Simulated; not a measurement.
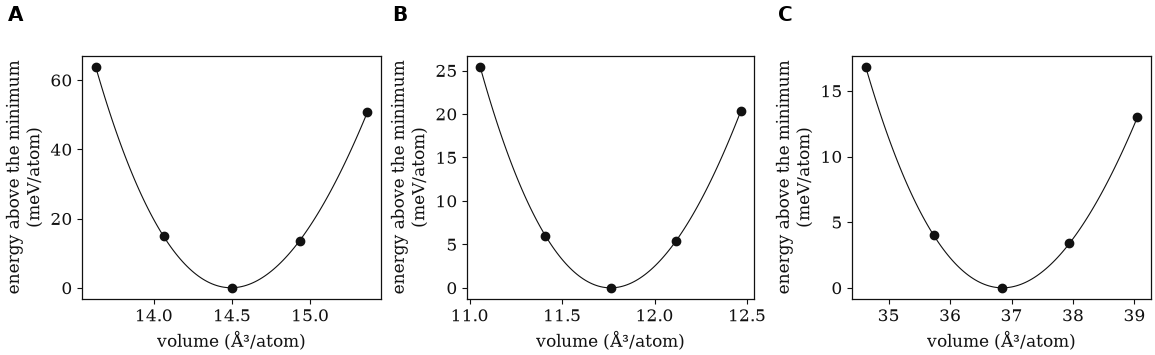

Each panel shows the energy above the minimum against volume for one of these solids: GaN, F-43m (No. 216); Ir, Fm-3m (No. 225); Sn, Fd-3m (No. 227).

Computed with an electronic-structure code: third-order Birch-Murnaghan fit to density functional energies at scaled volumes of the given relaxed cell, shape and atoms relaxed at each volume (as far as symmetry leaves them free); energies count from the fitted minimum; plane waves with PAW datasets, Γ-centred k mesh. Level: PBE, no spin polarisation.

**Match the panels to the solids.**

A is Ir (energy above the minimum from 0.0 meV/atom to 63.8 meV/atom, V0 14.49 Å³/atom, B0 348 GPa); B is GaN (energy above the minimum from 0.0 meV/atom to 25.4 meV/atom, V0 11.76 Å³/atom, B0 172 GPa); C is Sn (energy above the minimum from 0.0 meV/atom to 16.8 meV/atom, V0 36.85 Å³/atom, B0 35.6 GPa).

Wall-clock times, where recorded: PBE single point (12 runs), 1.4 to 8.9 s each; PBE cell relaxation (3 runs), 9.5 to 14 s each. They ran on one thread of Arm Neoverse V1 or Arm Neoverse V2. Each time covers all that its run computed. The hosts were shared, and the program was a development build.
